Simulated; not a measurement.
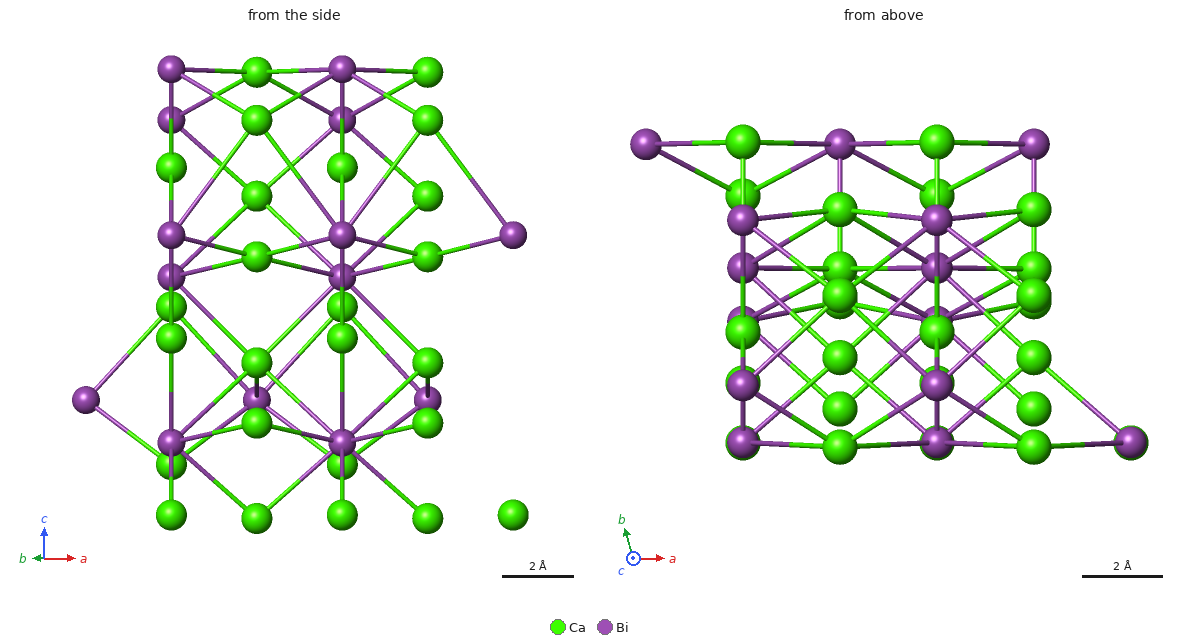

A ball-and-stick picture of a periodic slab, seen from the side and from above. The surface normal points up in side views; the vacuum is left out. 2×1 cells are drawn in the plane, with atoms at the edges repeated.

The cell holds 12 Ca, 6 Bi. The slab was cut from bulk Ca2Bi (I4/mmm).

With which atoms do the two faces end?

The top face ends in Bi and Ca, the bottom face in Ca. The faces differ, so the slab can carry a dipole.

How thick is it?

About 13 Å from the lowest to the highest atom.

Along which plane was the crystal cut?

(1 0 1).

Results below were computed with DFT PBE, scalar-relativistic, plane waves, PAW; the settings were plane-wave cutoff 420 eV, Brillouin-zone sampling on an 8×4×1 mesh, Gaussian smearing of 0.1 eV, no spin polarisation.

How large is the work function at the top and at the bottom?

3.87 eV at the top and 3.02 eV at the bottom.

It derives from a structure based on an entry of the Crystallography Open Database, from which, or from its relaxed cell, a slab was cut. The atoms were relaxed in a fixed cell with DFT PBE, scalar-relativistic, plane waves, PAW.

Run time: the PBE relaxation behind this (18 atoms in its input) took 15 min of wall time on 4 threads of Arm Neoverse V2, with a peak memory of 4.1 GiB. Launch command: `dft run input.yaml --threads 4 --pin off --max-ram 10240MiB --backend cpu --events-out ev --progress --plain --runs-dir out`. The host was shared, so the time is rough. The program was a development build.
